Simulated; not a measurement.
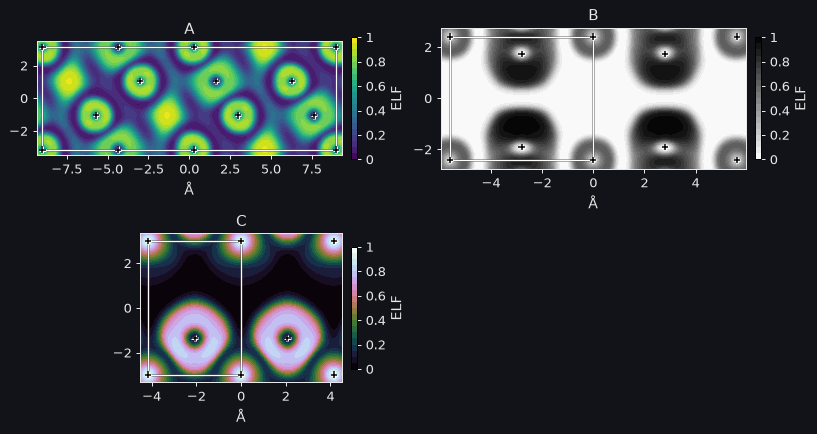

The ELF of 3 systems, each on a plane through atoms (crosses mark nuclei in the plane).

Theory: Kohn-Sham DFT of a periodic cell, HSE06 form with a typed share of exact exchange, built-in PAW.

System 1: Y2C, the (110) plane of the conventional cell. Space group R-3m; not relaxed (largest force 0.4 eV/Å).

System 2: NaCN, the (100) plane of the conventional cell. Space group Imm2; a structure from a database of computed crystals, not necessarily the ambient phase; not relaxed (largest force 1.0 eV/Å).

System 3: ZnCdSe2, the (010) plane of the conventional cell. Space group P-4m2; a structure from a database of computed crystals, not necessarily the ambient phase.

**Which map belongs to which system?**

Panel A is system 1, Y2C: the plane holds Y and C. Y–C (2.49 Å): the ELF peaks at about 0.80 in the valence shell of C, 0.7 Å from its nucleus, and is about 0.20 at the midpoint (no localised pair shows between them). Panel B is system 2, NaCN: the plane holds Na, N and C. Panel C is system 3, ZnCdSe2: the plane holds Cd and Se. Cd–Se (2.64 Å): the ELF is about 0.40 at the midpoint.

Timing: 3 timed runs behind this (inputs of 3 to 4 atoms) took 32 to 84 s of wall time each, on 2 threads of Intel Xeon at 2.7 GHz. Launch command: `dft run input.yaml --threads 2 --pin off --max-ram 5632MiB --backend cpu --events-out ev --progress --plain --runs-dir out`. The hosts were shared, and the program was a development build.
